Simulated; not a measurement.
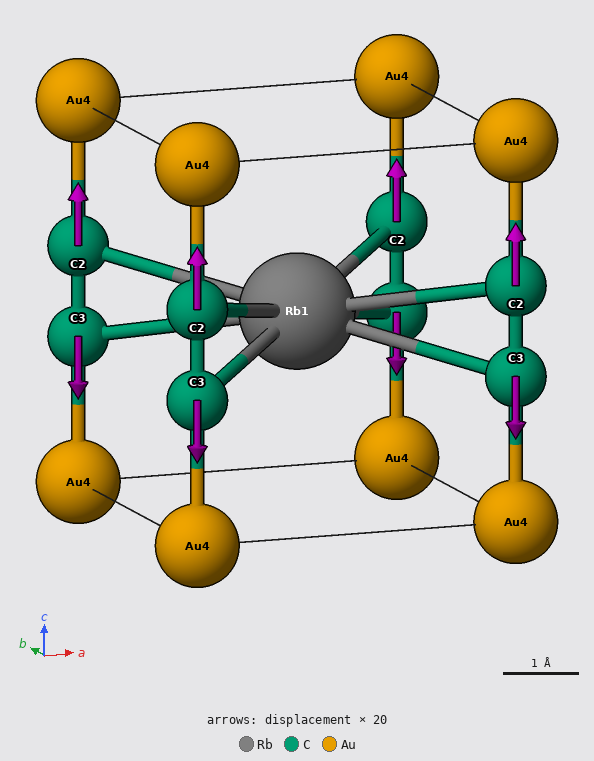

A symmetric starting cell of RbAuC2. The purple arrows show how the atoms are displaced (without the part that the change of the cell carries along), magnified 20 times. Besides, the cell is strained by +3.4 % along c and −5.6 % across it (volume −8.0 %). Style: ball-and-stick. Shown: the cell of the calculation, slightly off an axis.

All numbers below come from DFT PBEsol, scalar-relativistic, plane waves, PAW. (plane-wave cutoff 420 eV; k-point mesh 6 × 6 × 6; occupations gaussian; smearing width 0.02 eV; no spin polarisation)

Question: Describe the displacements and the computed response.

Answer: The C atoms are displaced by 0.04 Å relative to the cell: C3 0.04 Å along −c. No relaxation follows. The starting cell wasn't computed here and needn't be at equilibrium, so pressure and forces aren't due to the change alone. Some distances before and after: C–Rb 3.299 → 3.133 Å, C–C 1.249 → 1.379 Å, Au–C 1.996 → 2.019 Å. The space group stays P4/mmm (No. 123). The pressure is −7.0 GPa (not all of it need come from the change, since the unchanged cell can be under pressure at this level too). The principal stresses (compression positive) are −24.1 GPa along c and 1.5 GPa across it. The largest forces, 6.4 eV/Å, act on C2 and C3; on C2 it points along −c. The forces point straight back along the displacements (cosine −1.00).

The PBEsol single point behind this (4 atoms in its input) took 2.7 s of wall time on one thread (processor not recorded). The program was a development build.
